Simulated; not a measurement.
**AlCuTe2: single points about a listed cell**

A set of self-consistent runs on AlCuTe2 under swapped elements, other functionals, to map its energy surface near the listed cell.

The COD entry's cell or inner coordinates are ideal or old and differ from later refinements, so a difference from it is no clean test against experiment.

Program: an electronic-structure code. Level of theory: DFT PBE, scalar-relativistic, plane waves, PAW. These are calculated values, not measurements.

**1. The structure to begin with**

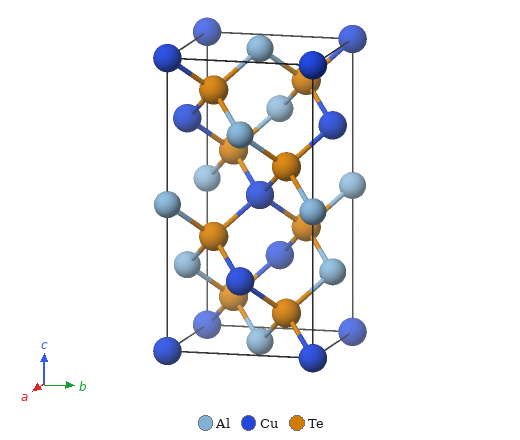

The starting structure, seen slightly off an axis (aluminium light blue, copper blue, tellurium orange). Atoms on the faces are drawn again on the opposite ones. The cell drawn here is the conventional one.

Structure file:

```cif
data_structure
_symmetry_space_group_name_H-M 'P 1'
_symmetry_Int_Tables_number 1
_cell_length_a 7.2588
_cell_length_b 7.2588
_cell_length_c 7.2588
_cell_angle_alpha 131.384
_cell_angle_beta 131.384
_cell_angle_gamma 71.203
_cell_volume 210.78
loop_
_atom_site_label
_atom_site_type_symbol
_atom_site_fract_x
_atom_site_fract_y
_atom_site_fract_z
_atom_site_occupancy
Al1 Al 0.50000 0.50000 0.00000 1
Al2 Al 0.25000 0.75000 0.50000 1
Cu1 Cu 0.00000 0.00000 0.00000 1
Cu2 Cu 0.75000 0.25000 0.50000 1
Te1 Te 0.37500 0.37500 0.50000 1
Te2 Te 0.62500 0.12500 0.00000 1
Te3 Te 0.87500 0.87500 0.50000 1
Te4 Te 0.12500 0.62500 0.00000 1
```

The structure comes from the Crystallography Open Database.

**2. A first look at the start**

input.yaml reads:

```yaml
crystal:
  lattice:
    - [-2.988, 2.988, 5.902]
    - [2.988, -2.988, 5.902]
    - [2.988, 2.988, -5.902]
  atoms:
    - { symbol: Al, position: [0.5, 0.5, 0.0] }
    - { symbol: Al, position: [0.25, 0.75, 0.5] }
    - { symbol: Cu, position: [0.0, 0.0, 0.0] }
    - { symbol: Cu, position: [0.75, 0.25, 0.5] }
    - { symbol: Te, position: [0.375, 0.375, 0.5] }
    - { symbol: Te, position: [0.625, 0.125, 0.0] }
    - { symbol: Te, position: [0.875, 0.875, 0.5] }
    - { symbol: Te, position: [0.125, 0.625, 0.0] }
basis:
  ecutwfc: 420
kpoints:
  mp_grid: { grid: [4, 4, 4] }
hamiltonian:
  xc: pbe
scf:
  occupations: { method: gaussian, width: 0.1 }
output:
  forces: true
  stress: true
  eigenvalues: true
```

What it wrote:

```text
Warning: RAYON_NUM_THREADS=1 ignored (pool sized by the plan → 1); use --threads N
Engine: dft, x86_64-unknown-linux-gnu
Pseudopotentials: kind: paw
Pseudopotential: Al, paw, valence charge 3, recommended cutoff 420 eV (normal), Al.paw
Pseudopotential: Cu, paw, valence charge 19, recommended cutoff 420 eV (normal), Cu.paw
Pseudopotential: Te, paw, valence charge 16, recommended cutoff 420 eV (normal), Te.paw
Functional definition: PBE
  parameter kappa = 0.804
  parameter beta = 0.06672455060314922
  exchange = pbe_x(kappa = kappa, mu = beta*pi^2/3)
  correlation = pbe_c(beta = beta)
Crystal: 8 atoms, lattice volume = 210.776 Å³
Basis set: ecut = 420 eV, 4127 PW (Γ), exchange–correlation on 100×100×100 points (8 copies of the dense FFT grid, shifted against one another)
Bands: 65, of which v1, the nominal top of the filled ones, is band 54 counted from 1 (53 counted from 0)
Symmetry: 8 space group operations
Space group: I-42d (ITA 122), of the structure as read, at distance tolerance 6.0e-5 Å
k-points: 13 of 64 (time reversal used)
Non-local potential: Al, projectors of the file, l = 0: 2, l = 1: 2, l = 2: 1
Non-local potential: Cu, projectors of the file, l = 0: 3, l = 1: 2, l = 2: 3, l = 3: 1
Non-local potential: Te, projectors of the file, l = 0: 2, l = 1: 2, l = 2: 2, l = 3: 2
PAW form: soft (Blöchl's): semilocal exchange-correlation on the pseudo side does not see the compensation charge
PAW one-centre angular grid: Al, 110 points (default); XC on 64 Gauss nodes
PAW one-centre angular grid: Cu, 590 points (default); XC on 64 Gauss nodes
PAW one-centre angular grid: Te, 590 points (default); XC on 64 Gauss nodes
Initial density: superposition of atomic densities (neutral atoms: chi_scale 0, normalization atom), corrected by the library's trained network
Initial wavefunctions: pseudopotential atomic-orbital guess
Functional: x = pbe(κ = 0.804, μ = 0.2195149727645171), c = pbe(β = 0.06672455060314922)
SCF iter   1: F=—  HF=-42247.666665 eV  |F-HF|=—  |Δ(HF+E_count)|=         —  Δρ=7.10e-4  dr2=8.12e-4  ethr=1.77e-3  ⟨swp⟩=8.2  Hψ=3546  notcnv=0
preconditioner: auto → Resta (q_TF=auto, 2.441 Å⁻¹)  ε∞=6.4  [insulator: Δε(μ)=1.489 eV  Ē_g=7.907 eV  σ=0.100 eV  W_gap=1.00  n_scr=60 (ndim 8)  ℏωp=18.4 eV  f_vac=0.058  D(μ)=0.00/eV (n_scr^D=0)  ε∞_Penn≈6.4]
SCF iter   2: F=—  HF=-42247.668400 eV  |F-HF|=—  |Δ(HF+E_count)|=   1.73e-3  Δρ=7.36e-4  dr2=8.27e-4  ethr=7.52e-7  ⟨swp⟩=3.0  Hψ=2015  notcnv=0
SCF iter   3: F=—  HF=-42247.668428 eV  |F-HF|=—  |Δ(HF+E_count)|=   2.83e-5  Δρ=3.20e-4  dr2=1.97e-4  ethr=7.52e-7  ⟨swp⟩=2.0  Hψ=1008  notcnv=0
SCF iter   4: F=—  HF=-42247.668520 eV  |F-HF|=—  |Δ(HF+E_count)|=   9.18e-5  Δρ=1.12e-4  dr2=2.17e-5  ethr=1.82e-7  ⟨swp⟩=2.0  Hψ=1128  notcnv=0
automatic band count: iteration 4 solves 64 bands in place of 65: the levels show a gap, and the empty bands left out lie too high to hold charge; the band table lists the bands solved (type scf.n_extra_bands for more)
SCF iter   5: F=—  HF=-42247.668543 eV  |F-HF|=—  |Δ(HF+E_count)|=   2.28e-5  Δρ=4.88e-5  dr2=6.37e-6  ethr=2.01e-8  ⟨swp⟩=2.0  Hψ=1108  notcnv=0
SCF iter   6: F=—  HF=-42247.668547 eV  |F-HF|=—  |Δ(HF+E_count)|=   4.11e-6  Δρ=2.75e-5  dr2=1.65e-6  ethr=5.89e-9  ⟨swp⟩=2.0  Hψ=1128  notcnv=0
SCF iter   7: F=-42247.668547 eV  HF=-42247.668547 eV  |F-HF|=4.82e-9  |Δ(HF+E_count)|=   4.09e-7  Δρ=4.04e-6  dr2=5.73e-8  ethr=9.26e-11  ⟨swp⟩=8.5  Hψ=3880  notcnv=0
SCF 1 converged in 7 iterations: F = -42247.668547 eV  dr2 = 5.73e-8
SCF converged after 7 iterations
Free energy (F): -42247.668547 eV
Harris-Foulkes:  -42247.668547 eV  (|F-HF|=4.82e-9)
Internal energy: -42247.668547 eV  (E = F + TS)
E sigma→0 (E₀):  -42247.668547 eV
Fermi energy:    9.033805 eV
--- Per-component energies (eV) ---
  E_band       = -2069.454230
  E_kinetic    = 1372.838117
  E_local      = -18289.118073  (includes V_loc(G=0)·N_el)
  E_nonlocal   = -421.328170
  E_hartree    = 9217.884493
  E_xc         = -754.415736
  E_vxc        = -704.057043  (∫ρ·V_xc dr)
  E_paw        = -22928.127343  (= ΣΔE_a)
  E_vpaw       = -2463.553944  (= ΣTr[D̂ρ^β])
  E_aug_tail   = -0.000172  (compensation charges beyond the density's cutoff)
  E_ewald      = -10445.401662
  E_smearing   = -0.000000  (= −TS)
  E_closure    = 0.000000  (closes the sum)
  Σ components = -42247.668547   (vs F -42247.668547, Δ=0.00e0)
--- Forces (eV/Å), atoms counted from 1 ---
  atom   1  Al     0.00000000     0.00000000     0.00000000
  atom   2  Al     0.00000000    -0.00000000     0.00000000
  atom   3  Cu     0.00000000    -0.00000000     0.00000000
  atom   4  Cu     0.00000000     0.00000000    -0.00000000
  atom   5  Te    -0.55837299     0.00000000    -0.00000000
  atom   6  Te    -0.00000000     0.55837299     0.00000000
  atom   7  Te     0.55837299     0.00000000     0.00000000
  atom   8  Te    -0.00000000    -0.55837299    -0.00000000
  max |Σ_I F_I| component: 2.23e-16 eV/Å
--- Stress (GPa, compression-positive) ---
        4.043832      -0.000000       0.000000
        0.000000       4.043832       0.000000
        0.000000       0.000000       4.048138
  P = ⅓ Tr σ = 4.0453 GPa (40.453 kbar)
--- Band table (eV; the first three rows and the last of 13) ---
  k-point 0: bands = ["-103.5299", "-103.5299", "-60.9361", "-60.9360", "-60.9224", "-60.9224", "-60.9224", "-60.9224", "-28.5148", "-28.5137", "-28.5128", "-28.5128", "-28.5117", "-28.5114", "-28.5109", "-28.5109", "-28.4589", "-28.4579", "-28.4577", "-28.4577", "-28.4379", "-28.4371", "-28.4356", "-28.4356", "-28.4244", "-28.4241", "-28.4241", "-28.4240", "-4.3669", "-2.8559", "-2.8559", "-2.8436", "1.7031", "2.8216", "3.5894", "4.0980", "4.1042", "4.4935", "4.4935", "5.2229", "5.2229", "5.3793", "5.3793", "5.4125", "6.1354", "6.1363", "6.2069", "6.4334", "6.5546", "6.5546", "6.5764", "8.1921", "8.1921", "8.2905", "9.7772", "9.8250", "10.2292", "11.6548", "11.6548", "11.8214", "12.5428", "12.5428", "12.9377", "13.0215"]
  k-point 1: bands = ["-103.5299", "-103.5299", "-60.9361", "-60.9361", "-60.9224", "-60.9224", "-60.9224", "-60.9224", "-28.5142", "-28.5135", "-28.5130", "-28.5129", "-28.5116", "-28.5115", "-28.5111", "-28.5111", "-28.4586", "-28.4579", "-28.4579", "-28.4579", "-28.4373", "-28.4368", "-28.4361", "-28.4361", "-28.4245", "-28.4243", "-28.4240", "-28.4239", "-4.0567", "-3.0844", "-3.0607", "-2.8790", "1.9002", "2.5640", "3.3974", "4.0397", "4.2437", "4.6299", "4.9149", "5.0941", "5.2044", "5.2797", "5.4337", "5.5497", "6.1928", "6.2603", "6.2879", "6.3272", "6.5117", "6.8889", "6.9182", "6.9732", "7.5798", "8.0461", "10.3367", "10.6925", "11.2409", "11.7532", "11.8799", "12.0215", "12.3410", "12.5735", "12.8115", "13.2223"]
  k-point 2: bands = ["-103.5299", "-103.5299", "-60.9361", "-60.9361", "-60.9224", "-60.9224", "-60.9224", "-60.9224", "-28.5136", "-28.5136", "-28.5131", "-28.5131", "-28.5116", "-28.5116", "-28.5111", "-28.5111", "-28.4581", "-28.4581", "-28.4580", "-28.4580", "-28.4368", "-28.4368", "-28.4363", "-28.4363", "-28.4244", "-28.4244", "-28.4239", "-28.4239", "-3.4122", "-3.4122", "-3.1808", "-3.1808", "2.1124", "2.1124", "3.3603", "3.3603", "4.4764", "4.4764", "5.2961", "5.2961", "5.3986", "5.3986", "5.4782", "5.4782", "6.2223", "6.2223", "6.3756", "6.3756", "6.9077", "6.9077", "7.4953", "7.4953", "7.8225", "7.8225", "9.9233", "9.9233", "11.1778", "11.1778", "12.1521", "12.1521", "12.4385", "12.4385", "13.6341", "13.6341"]
  k-point 12: bands = ["-103.5299", "-103.5299", "-60.9361", "-60.9361", "-60.9224", "-60.9224", "-60.9224", "-60.9224", "-28.5147", "-28.5147", "-28.5123", "-28.5123", "-28.5114", "-28.5114", "-28.5111", "-28.5111", "-28.4584", "-28.4584", "-28.4577", "-28.4577", "-28.4375", "-28.4375", "-28.4356", "-28.4356", "-28.4241", "-28.4241", "-28.4241", "-28.4241", "-3.7329", "-3.7329", "-2.8716", "-2.8716", "2.2325", "2.2325", "4.2105", "4.2105", "4.8783", "4.8783", "5.0323", "5.0323", "5.1776", "5.1776", "5.3805", "5.3805", "6.1046", "6.1046", "6.2373", "6.2373", "6.9553", "6.9553", "7.0201", "7.0201", "7.3413", "7.3413", "9.8829", "9.8829", "10.0342", "10.0342", "10.7396", "10.7396", "11.5891", "11.5891", "14.2218", "14.2218"]
```

It took 11 s on 1 thread of an x86-64 CPU, shared host; peak memory 0.55 GiB.

From the probe: pressure 4.0 GPa, largest force 0.56 eV/Å, gap on this mesh 1.49 eV. The gap decides the next run's mesh: 6×6×6 points and a smearing of 0.02 eV.

**3. The listed cell as it stands**

Edit input.yaml of step 2 so:

```diff
@@ -17,3 +17,3 @@
 kpoints:
-  mp_grid: { grid: [4, 4, 4] }
+  mp_grid: { grid: [6, 6, 6] }
 hamiltonian:
@@ -21,3 +21,3 @@
 scf:
-  occupations: { method: gaussian, width: 0.1 }
+  occupations: { method: gaussian, width: 0.02 }
 output:
@@ -26 +26,2 @@
   eigenvalues: true
+  populations: true
```

What it wrote, shortened:

```text
Warning: RAYON_NUM_THREADS=1 ignored (pool sized by the plan → 1); use --threads N
[...]
[... 5 set-up lines as earlier in the session ...]
[...]
Crystal: 8 atoms, lattice volume = 210.776 Å³
Basis set: ecut = 420 eV, 4127 PW (Γ), exchange–correlation on 100×100×100 points (8 copies of the dense FFT grid, shifted against one another)
Bands: 65, of which v1, the nominal top of the filled ones, is band 54 counted from 1 (53 counted from 0)
[... 2 set-up lines as earlier in the session ...]
k-points: 30 of 216 (time reversal used)
[...]
  atom   1  Al     0.00000000     0.00000000     0.00000000
  atom   2  Al     0.00000000    -0.00000000     0.00000000
  atom   3  Cu     0.00000000    -0.00000000     0.00000000
  atom   4  Cu     0.00000000     0.00000000     0.00000000
  atom   5  Te    -0.56207441    -0.00000000    -0.00000000
  atom   6  Te     0.00000000     0.56207441    -0.00000000
  atom   7  Te     0.56207441     0.00000000    -0.00000000
  atom   8  Te     0.00000000    -0.56207441     0.00000000
[...]
--- Stress (GPa, compression-positive) ---
        4.043045       0.000000       0.000000
        0.000000       4.043045       0.000000
        0.000000      -0.000000       4.058351
  P = ⅓ Tr σ = 4.0481 GPa (40.481 kbar)
--- Band table (eV; the first three rows and the last of 30) ---
[...]
--- Löwdin populations: 8 sites ---
  site symbol       q [e]
     0     Al      2.8670
     1     Al      2.8670
     2     Cu     18.5485
     3     Cu     18.5485
     4     Te     16.1541
     5     Te     16.1541
     6     Te     16.1541
     7     Te     16.1541
  spilling = 0.005117 (of n_electrons = 108.000000)
```

Wall time 34 s (1 thread of an x86-64 CPU, shared host); peak memory 0.69 GiB.

By site:

| atom | Löwdin electrons |
| --- | --- |
| Al1 | 2.87 |
| Al2 | 2.87 |
| Cu3 | 18.55 |
| Cu4 | 18.55 |
| Te5 | 16.15 |
| Te6 | 16.15 |
| Te7 | 16.15 |
| Te8 | 16.15 |

The Löwdin counts miss 0.55 of the 108 electrons, which the atomic orbitals do not span, so they are no charges.

[end of part 1 of 2]
